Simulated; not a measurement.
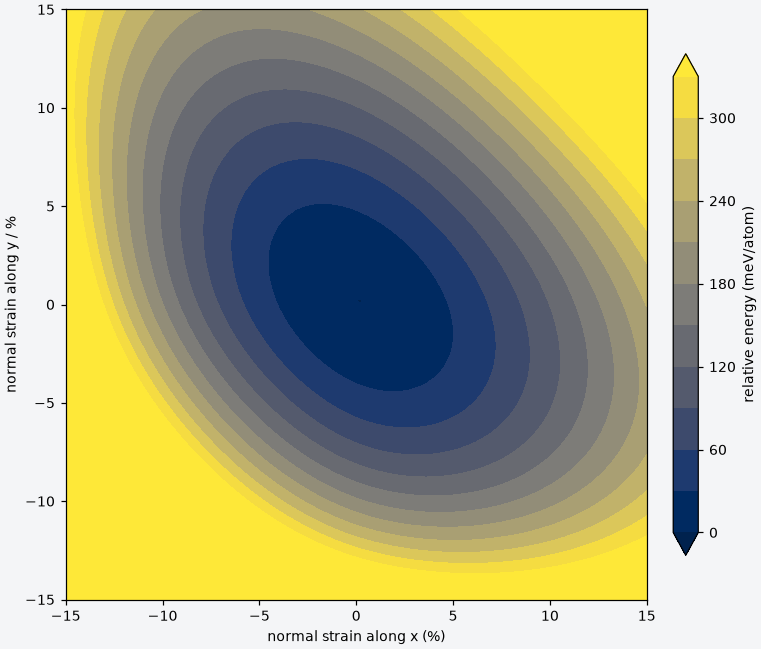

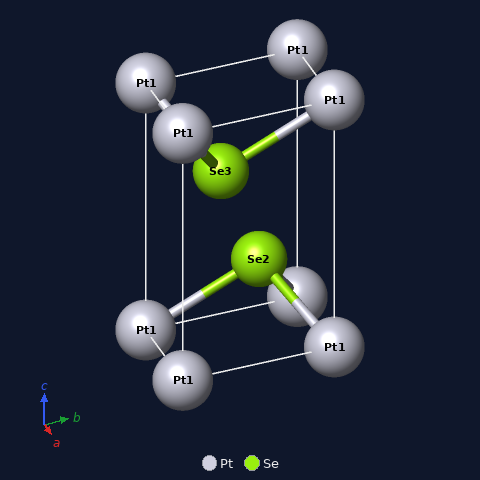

Energy landscape of PtSe₂ (P-3m1, No. 164; 3 atoms in the cell). The energy is mapped over two homogeneous strains (x along [1 0 0], y along [1 2 0], z along [0 0 1] of the conventional cell). Coordinates scanned: (1) normal strain along x; (2) normal strain along y. Nothing is relaxed (fractional coordinates fixed). Grid: 5 × 5 points. Points are written as (first, second). Energies are in meV/atom, from the lowest grid point. Theory: DFT PBE+D3(BJ), scalar-relativistic, plane waves, PAW. Settings: cutoff 420 eV, k-mesh 12×12×8 in the order of the run's cell vectors, gaussian smearing 0.15 eV, no spin polarisation.

Drawn: filled contours, one colour for all values above the top of the scale. Between grid points the surface is interpolated. The second picture is the structure at the lowest point

Question: Summarise what can be read from the map.

Answer: The lowest grid point is at (0.0 %, 0.0 %). It is the only kind of minimum in the scanned range. The highest grid point, (−15.0 %, −15.0 %), lies 1473 meV/atom above the lowest. Round the minimum the valley is somewhat tilted: raising normal strain along x shifts the best value of normal strain along y downwards (coupling k₁₂/√(k₁₁k₂₂) about 0.4).

Grid values (meV/atom):

```csv
"normal strain along y ↓, normal strain along x →",−15.0,−7.5,0.0,7.5,15.0
15.0,369,207,235,385,603
7.5,360,100,70,187,386
0.0,470,100,0,71,241
−7.5,797,293,102,113,238
−15.0,1473,801,493,418,478
```

The whole map (25 points run) took 21 min on 1 thread of Arm Neoverse N1 (shared host).

PAW datasets: the set soft_1.
